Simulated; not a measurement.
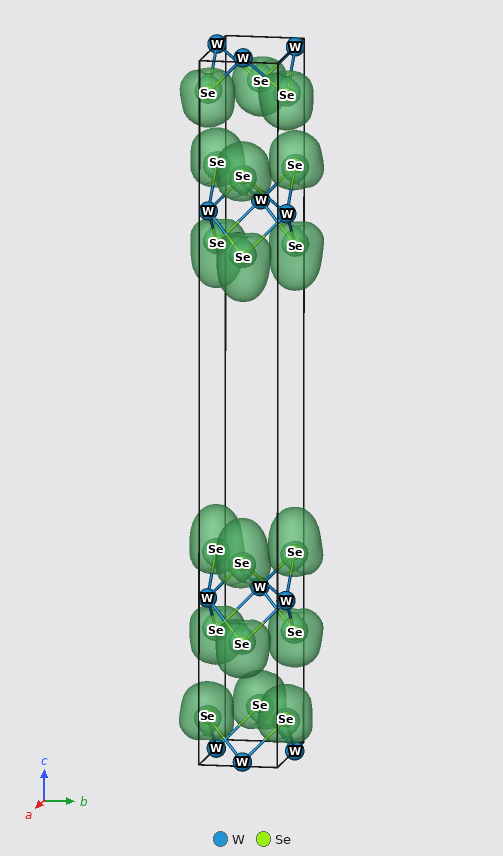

*WSe₂. Isosurface of the electron localisation function at 0.65 (green), seen slightly off an axis. Only the valence region is drawn (cores and ρ < 0.01 e/Å³ removed). Sticks mark near contacts.*

Space group P1; a structure from a database of computed crystals, not necessarily the ambient phase; changed on purpose from its base cell (all atoms moved at random, sigma 0.1 A a component; relaxed back).

Level of theory: DFT PBEsol, scalar-relativistic, plane waves, PAW.

In a PAW calculation such maps are meaningful between the atoms, not at the nuclei.

The calculation's input:

```
crystal:
  lattice:
    - [3.2709028621, 0.0, 0.0]
    - [-1.635451431, 2.8326849719, 0.0]
    - [0.0, 0.0, 29.1847499586]
  atoms:
    - { symbol: W, position: [0.6625770418, 0.346848388, 0.0030687072] }
    - { symbol: W, position: [0.3158492138, 0.6348276672, 0.776525466] }
    - { symbol: W, position: [0.333880426, 0.6845924898, 0.2305126925] }
    - { symbol: Se, position: [0.3287824053, 0.666322772, 0.0557847173] }
    - { symbol: Se, position: [0.6717636585, 0.3830598713, 0.8295873314] }
    - { symbol: Se, position: [0.6531217331, 0.3210565733, 0.276365433] }
    - { symbol: Se, position: [0.3868385839, 0.678377661, 0.9409405462] }
    - { symbol: Se, position: [0.6610271301, 0.3027275605, 0.7160661805] }
    - { symbol: Se, position: [0.6528264742, 0.3155203501, 0.1711489259] }
basis:
  ecutwfc: 420
kpoints:
  mp_grid: { grid: [12, 12, 1] }
hamiltonian:
  xc: pbesol
scf:
  occupations: { method: gaussian, width: 0.05 }
output:
  forces: true
  stress: true
  eigenvalues: true
  write_density: true
  write_potential: true
  elf: true
  volumetric_format: npy
relax:
  adjacent_minimum: "off"
  f_tol: 0.01
  max_steps: 80
  cell: { stress_tol: 0.1 }
```

Launched as:

```sh
dft run input.yaml --threads 2 --pin off --max-ram 5120MiB --backend cpu --events-out ev --progress --plain --runs-dir out
```

Below, planes, directions and counts refer to the standardised cell (a = 5.67 Å, b = 3.27 Å, c = 29.30 Å, α = 89.97°, β = 90.30°, γ = 90.00°).

The fields are those of the run's last geometry, not of the input's.

**What do the ELF domains correspond to?**

The surface consists of twelve regions wrapped around Se (the valence shell of each), counted in one cell of 18 atoms. Regions shared between cells count once.

Values along the shortest contacts:
W–Se (2.52 Å): the ELF is about 0.55 at the midpoint.

The PBEsol cell relaxation behind this (9 atoms in its input) took 3.8 min (wall time) on 2 threads of AMD EPYC 9R45 (Zen 5), with a peak memory of 1.5 GiB. The host was shared, so the time is rough. The program was a development build.
